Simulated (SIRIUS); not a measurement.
**A series of single points on Au**

System: Au (1 atom in the cell).
Method: Kohn-Sham DFT of a periodic cell, PBEsol, dojo-sr-pbesol-0.4.1-standard, no spin polarisation (SIRIUS 7.10.0).

The 7 runs differ only in the geometry, by an even scaling of the cell at fixed fractional positions. The structure derives from a Materials Project entry.

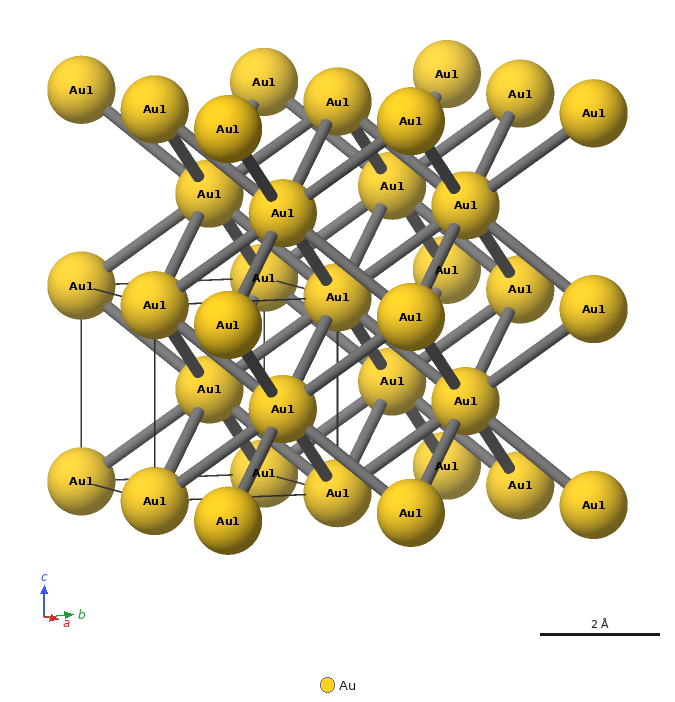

Figure 1. The structure of run 4 (ball-and-stick view of the cell 2 times as large as that of the calculation, set on its symmetry axes, repeated 2 × 2 × 2, seen at an oblique angle; atoms are numbered from 1 in the order of the input). An atom can appear more than once, as a periodic image.

**Input of run 4**
```
{
  "control": {
    "processing_unit": "cpu",
    "verbosity": 2,
    "num_bands_to_print": 17,
    "print_forces": true,
    "print_stress": true
  },
  "parameters": {
    "electronic_structure_method": "pseudopotential",
    "xc_functionals": ["XC_GGA_X_PBE_SOL", "XC_GGA_C_PBE_SOL"],
    "gk_cutoff": 8.8,
    "pw_cutoff": 17.6,
    "ngridk": [11, 11, 11],
    "shiftk": [0, 0, 0],
    "smearing": "fermi_dirac",
    "smearing_width": 0.0018374661,
    "num_bands": 17,
    "num_mag_dims": 0,
    "num_dft_iter": 100,
    "energy_tol": 1e-08,
    "density_tol": 1e-06
  },
  "iterative_solver": {
    "type": "davidson",
    "min_tolerance": 1e-09,
    "tolerance_scale": [0.1, 0.25]
  },
  "mixer": {
    "type": "anderson",
    "beta": 0.7,
    "max_history": 8
  },
  "settings": {
    "tol_ne": 1e-10,
    "pseudo_grid_cutoff": 6.5
  },
  "unit_cell": {
    "lattice_vectors": [
      [-3.131784524832, 3.131784524832, 3.131784524832],
      [3.131784524832, -3.131784524832, 3.131784524832],
      [3.131784524832, 3.131784524832, -3.131784524832]
    ],
    "atom_coordinate_units": "lattice",
    "atom_types": ["Au"],
    "atom_files": {
      "Au": "Au.json"
    },
    "atoms": {
      "Au": [
        [0.0, 0.0, 0.0]
      ]
    }
  }
}
```

Command:
```bash
upf_to_json Au.upf
OMP_NUM_THREADS=1 sirius.scf --input=sirius.json --output=out.json --task=0
```

Lattice vectors (Å) and fractional positions of run 4:
```
  -1.657269    1.657269    1.657269
   1.657269   -1.657269    1.657269
   1.657269    1.657269   -1.657269
Au  0.000000  0.000000  0.000000
```

Run 5 differs from it as follows:
```diff
-      [-3.131784524832, 3.131784524832, 3.131784524832],
-      [3.131784524832, -3.131784524832, 3.131784524832],
-      [3.131784524832, 3.131784524832, -3.131784524832]
+      [-3.152525424051, 3.152525424051, 3.152525424051],
+      [3.152525424051, -3.152525424051, 3.152525424051],
+      [3.152525424051, 3.152525424051, -3.152525424051]
```

**Results, with one run withheld**

```tsv
run	volume per atom (Å³)	free energy per atom, from the lowest run given (meV)	pressure (GPa)
1	17.115	0.00	−0.67
2	17.479	5.32	−3.95
3	17.843	17.56	−6.77
4	18.207	35.77	−9.21
5	18.571	?	?
6	18.935	86.96	−13.13
7	19.299	118.62	−14.70
```

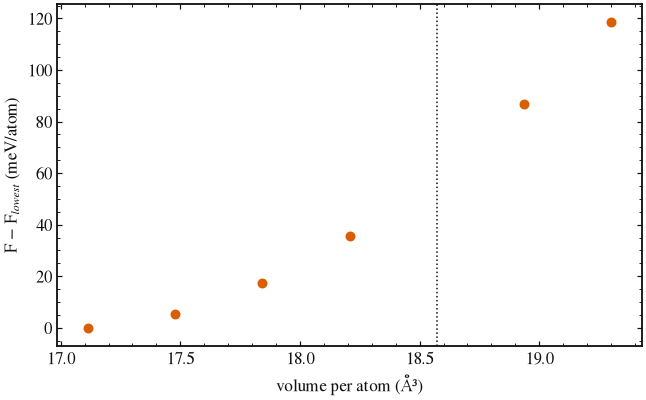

Figure 2. Free energy per atom of the runs given; the dotted line marks run 5.

Fit the runs given and predict run 5.

A cubic polynomial in V^(−2/3) (the Birch–Murnaghan form), fitted to the 6 runs given, misses them by at most 0.01 meV per atom. With x = V^(−2/3) − 0.14496 Å⁻², it reads F = 30.847 − 10118 x + 7.9593e+05 x² + 4.9133e+06 x³ (meV per atom). At run 5 it gives 59.14 meV per atom, and the run itself gives 59.14. The slope of the fit gives a pressure −dF/dV of −11.32 GPa there, and the run prints −11.31 GPa. The fit has no minimum inside this range.

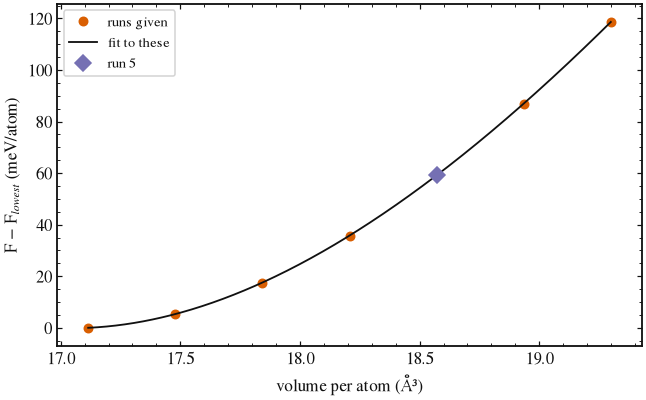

Figure 3. The fit and the withheld run.

**Some lines of the output (run 5)**
```
[...]
[find] Free energy (E-TS)             :    -147.41908629 (Ha),    -294.83817258 (Ry)
[find] Efermi                         :       0.66464811
[find] Total energy                   :    -147.41887364 (Ha),    -294.83774727 (Ry)
[find] Free energy (E-TS)             :    -147.41908635 (Ha),    -294.83817269 (Ry)
[find] Efermi                         :       0.66460129
[find] Total energy                   :    -147.41887364 (Ha),    -294.83774729 (Ry)
[find] Free energy (E-TS)             :    -147.41908642 (Ha),    -294.83817284 (Ry)
[find] Efermi                         :       0.66463804
[find] Total energy                   :    -147.41887365 (Ha),    -294.83774729 (Ry)
[find] Efermi                         :       0.66463846
[find] Total energy                   :    -147.41887364 (Ha),    -294.83774728 (Ry)
[find] Efermi                         :       0.66464121
[find] Efermi                         :       0.66464147
[find] Efermi                         :       0.66464174
```

Notes: Spin–orbit coupling is left out, which matters for Au.

Run times: 7 timed runs behind this (PBEsol single point) took 21 to 32 s of wall time each (median 31 s), on one thread of Arm Neoverse V1. The hosts were shared with other jobs, which can slow a run.
